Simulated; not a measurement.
**Energy of GaN along a strain of the cell**

System: GaN (I-4m2, 2 atoms in the cell).
Method: DFT PBEsol, scalar-relativistic, plane waves, PAW, no spin polarisation.

The 5 runs differ only in the geometry, by a strain of the cell at fixed fractional positions. Against run 3, the strain is εxx = η and εyy = η. The structure derives from a Materials Project entry.

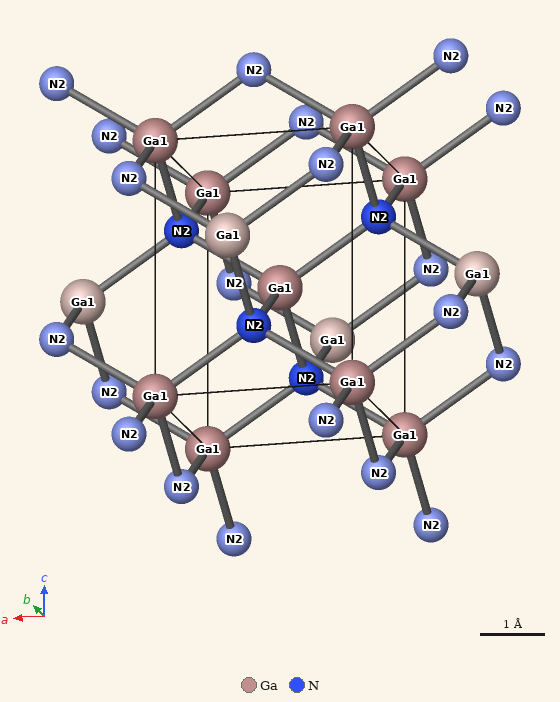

Figure 1. The structure of run 3 (ball-and-stick view of the cell 2 times as large as that of the calculation, set on its symmetry axes, seen at an oblique angle; neighbours outside the cell are drawn fainter; atoms are numbered from 1 in the order of the input).

**Input of run 3**
```yaml
crystal:
  lattice:
    - [0.0, 2.2535006075, 2.0732205589]
    - [2.2535006075, 0.0, 2.0732205589]
    - [2.2535006075, 2.2535006075, 0.0]
  atoms:
    - { symbol: Ga, position: [0.0, 0.0, 0.0] }
    - { symbol: "N", position: [0.75, 0.75, 0.75] }
basis:
  ecutwfc: 420
kpoints:
  mp_grid: { grid: [10, 10, 10] }
hamiltonian:
  xc: pbesol
scf:
  occupations: { method: gaussian, width: 0.05 }
output:
  forces: true
  stress: true
  eigenvalues: true
```

Lattice vectors (Å) and fractional positions of run 3:
```
   0.000000    2.253501    2.073221
   2.253501    0.000000    2.073221
   2.253501    2.253501    0.000000
Ga  0.000000  0.000000  0.000000
N   0.750000  0.750000  0.750000
```

Run 2 differs from it as follows:
```diff
-    - [0.0, 2.2535006075, 2.0732205589]
-    - [2.2535006075, 0.0, 2.0732205589]
-    - [2.2535006075, 2.2535006075, 0.0]
+    - [0.0, 2.1633605832, 2.0732205589]
+    - [2.1633605832, 0.0, 2.0732205589]
+    - [2.1633605832, 2.1633605832, 0.0]
```

**Results, with one run withheld**

```tsv
run	strain parameter η (%)	free energy per atom, from the lowest run given (meV)	pressure (GPa)	gap on the mesh (eV)
1	−8.0000	446.51	77.83	3.23
2	−4.0000	?	?	?
3	0.0000	20.89	16.58	1.96
4	4.0000	0.00	−1.29	1.36
5	8.0000	68.48	−13.53	0.78
```

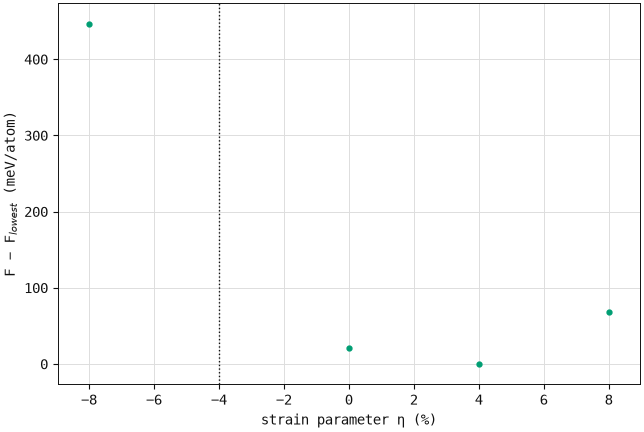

Figure 2. Free energy per atom of the runs given; the dotted line marks run 2.

What should run 2 give?

A quadratic polynomial in the coordinate, fitted to the 4 runs given, misses them by at most 8.42 meV per atom. With x = η − 1.0000, it reads F = 7.4535 − 16.134 x + 3.6148 x² (meV per atom). At run 2 it gives 178.49 meV per atom, and the run itself gives 158.47. The fit has its minimum at η = 3.2317 %. The gap on the mesh goes, without turning, from 3.23 eV in run 1 to 0.78 eV in run 5; run 2 has 2.57 eV. These are gaps of this functional on this mesh, which can miss the band edges; they aren't the measured gap.

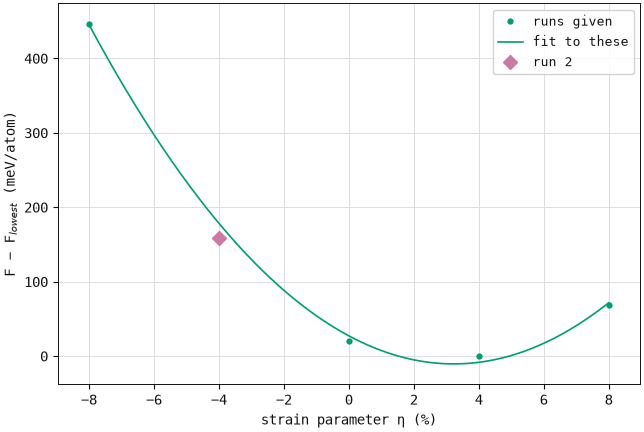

Figure 3. The fit and the withheld run.

**Output, shortened to warnings, some set-up lines, iterations and results (run 2)**
```
Basis set: ecut = 420 eV, 371 PW (Γ), exchange–correlation on 48×48×48 points (8 copies of the dense FFT grid, shifted against one another)
Symmetry: 8 space group operations
k-points: 102 of 1000 (time reversal used)
Initial density: superposition of atomic densities (neutral atoms: chi_scale 0, normalization atom), corrected by the library's trained network
[...]
SCF iter   1: F=—  HF=-4122.452842 eV  |F-HF|=—  |Δ(HF+E_count)|=         —  Δρ=1.19e-2  dr2=2.43e-2  ethr=1.77e-3  ⟨swp⟩=5.0  Hψ=7161  notcnv=0
SCF iter   2: F=—  HF=-4122.445992 eV  |F-HF|=—  |Δ(HF+E_count)|=   6.85e-3  Δρ=3.89e-3  dr2=2.33e-3  ethr=1.35e-4  ⟨swp⟩=2.4  Hψ=3059  notcnv=0
SCF iter   3: F=—  HF=-4122.445256 eV  |F-HF|=—  |Δ(HF+E_count)|=   7.36e-4  Δρ=5.81e-4  dr2=2.70e-5  ethr=1.29e-5  ⟨swp⟩=2.1  Hψ=1957  notcnv=0
SCF iter   4: F=—  HF=-4122.445261 eV  |F-HF|=—  |Δ(HF+E_count)|=   4.47e-6  Δρ=3.05e-4  dr2=5.05e-6  ethr=1.50e-7  ⟨swp⟩=2.5  Hψ=2245  notcnv=0
SCF iter   5: F=-4122.445263 eV  HF=-4122.445263 eV  |F-HF|=3.00e-8  |Δ(HF+E_count)|=   2.79e-6  Δρ=1.62e-5  dr2=1.46e-8  ethr=2.80e-8  ⟨swp⟩=2.5  Hψ=1982  notcnv=0
SCF iter   6: F=-4122.445263 eV  HF=-4122.445263 eV  |F-HF|=2.06e-10  |Δ(HF+E_count)|=   3.47e-8  Δρ=2.64e-6  dr2=5.46e-10  ethr=8.11e-11  ⟨swp⟩=2.0  Hψ=4533  notcnv=0
SCF 1 converged in 6 iterations: F = -4122.445263 eV  dr2 = 5.46e-10
SCF converged after 6 iterations
Free energy (F): -4122.445263 eV
Harris-Foulkes:  -4122.445263 eV  (|F-HF|=2.06e-10)
Internal energy: -4122.445263 eV  (E = F + TS)
E sigma→0 (E₀):  -4122.445263 eV
Fermi energy:    13.678671 eV
--- Per-component energies (eV) ---
  E_band       = 34.364860
  E_kinetic    = 254.001857
  E_local      = -1817.317037  (includes V_loc(G=0)·N_el)
  E_nonlocal   = 476.103195
  E_hartree    = 847.109185
  E_xc         = -130.488558
  E_vxc        = -137.466286  (∫ρ·V_xc dr)
  E_paw        = -2075.224616  (= ΣΔE_a)
  E_vpaw       = -435.174298  (= ΣTr[D̂ρ^β])
  E_aug_tail   = -0.000021  (compensation charges beyond the density's cutoff)
  E_ewald      = -1677.520345
  E_core_change = 0.891077  (= ΣΔE_core)
  E_smearing   = -0.000000  (= −TS)
  E_closure    = -0.000000  (closes the sum)
  Σ components = -4122.445263   (vs F -4122.445263, Δ=0.00e0)
--- Forces (eV/Å), atoms counted from 1 ---
  atom   1  Ga    -0.00000000    -0.00000000     0.00000000
  atom   2  N      0.00000000     0.00000000     0.00000000
  max |Σ_I F_I| component: 1.39e-17 eV/Å
--- Stress (GPa, compression-positive) ---
       40.931196       0.000000       0.000000
        0.000000      40.931196       0.000000
       -0.000000       0.000000      44.300883
  P = ⅓ Tr σ = 42.0544 GPa (420.544 kbar)
```

Timing: 5 timed runs behind this (PBEsol single point; inputs of 2 atoms) needed 1.5 to 3.2 s of wall time each (median 2.7 s), on one thread (processor not recorded). The program was a development build.
